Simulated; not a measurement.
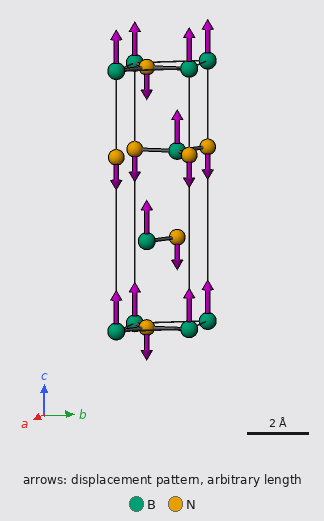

The lowest optical mode of a crystal of BN relaxed at 9 GPa, space group R3m (No. 160), at the zone centre. Displacements are drawn as purple arrows; their common scale and sign are arbitrary. Style: ball-and-stick. Shown: the conventional cell (3 times the calculation's cell), slightly off an axis. Lengths and directions refer to the drawn axes.

All numbers below come from DFT PBEsol, scalar-relativistic, plane waves, PAW.

Input file:
```yaml
crystal:
  lattice:
    - [1.2437302281, 0.718067982, 2.8669719445]
    - [-1.2437302281, 0.718067982, 2.8669719445]
    - [0.0, -1.436135964, 2.8669719445]
  atoms:
    - { symbol: B, position: [1.0003631251, 1.0003631251, 1.0003631251] }
    - { symbol: "N", position: [0.3320698749, 0.3320698749, 0.3320698749] }
basis:
  ecutwfc: 420
kpoints:
  mp_grid: { grid: [12, 12, 12] }
hamiltonian:
  xc: pbesol
scf:
  occupations: { method: fixed }
output:
  eigenvalues: true
phonons:
  method: dfpt
  dielectric: true
  rigid_motions: translations
  eigenvectors: true
```

Run as
```bash
dft run input.yaml --threads 1 --pin off --max-ram 3072MiB --backend cpu --events-out ev --progress --plain --runs-dir out
```

Frequencies are those without the non-analytic (LO–TO) term.

Is the structure stable against all modes at this point?

Yes: this softest mode has a real frequency, and so have all others here. That speaks for this wave vector alone: the rest of the zone isn't judged here. This is the A₁ mode at 696 cm⁻¹, the lowest optical level, infrared- and Raman-active by symmetry. The B sublattice moves against the N sublattice, along c; the B–N bond lengths don't change to first order, so for these it is a bending, tilting or sliding motion; the kinetic energy is shared as B 56 %, N 44 %. Its infrared intensity is 4 (D/Å)²/amu.

Time and hardware: the PBEsol phonon run behind this took 87 s of wall time on one thread of Intel Xeon at 2.5 GHz (Skylake/Cascade Lake), with a peak memory of 0.51 GiB. The host was shared, and the program was a development build.
